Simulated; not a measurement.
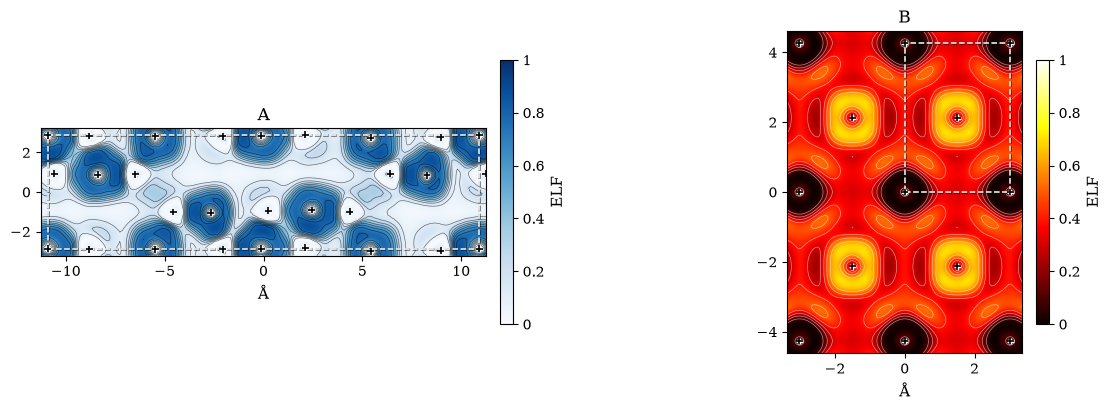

The ELF of 2 systems, each on a plane through atoms (crosses mark nuclei in the plane).

Level of theory: DFT PBE, scalar-relativistic, plane waves, PAW.

System 1: AlIr, the (011̄) plane of the conventional cell. Space group Pm-3m; a cell that goes back to a database of computed crystals (as listed there, or changed since), not necessarily the ambient phase; computed without spin polarisation.

```xyz
2
Lattice="3.0157 0.0000 0.0000 0.0000 3.0157 0.0000 0.0000 0.0000 3.0157" Properties=species:S:1:pos:R:3 pbc="T T T"
Al    0.0000    0.0000    0.0000
Ir    1.5078    1.5078    1.5078
```

System 2: Al$_{5}$C$_{3}$N, the (110) plane of the conventional cell. Space group P1; a cell that goes back to a database of computed crystals (as listed there, or changed since), not necessarily the ambient phase; not relaxed (largest force 1.3 eV/Å).

Which map belongs to which system?

Answer. Panel A is system 2, Al$_{5}$C$_{3}$N: the plane holds Al, C and N. Al–N (1.87 Å): the ELF peaks at about 0.90 in the valence shell of N, 0.8 Å from its nucleus, and is about 0.85 at the midpoint. Panel B is system 1, AlIr: the plane holds Al and Ir. Al–Ir (2.61 Å): the ELF is about 0.45 at the midpoint.

Wall-clock times: PBE cell relaxation (2 atoms), 4 s on 2 threads of Arm Neoverse V2; PBE single point (18 atoms), 52 s on 4 threads of Arm Neoverse V1. Launch command of the longer: `dft run input.yaml --threads 4 --pin off --max-ram 9216MiB --backend cpu --events-out ev --progress --plain --runs-dir out`. This isn't a like-for-like benchmark. The hosts were shared, and the program was a development build.
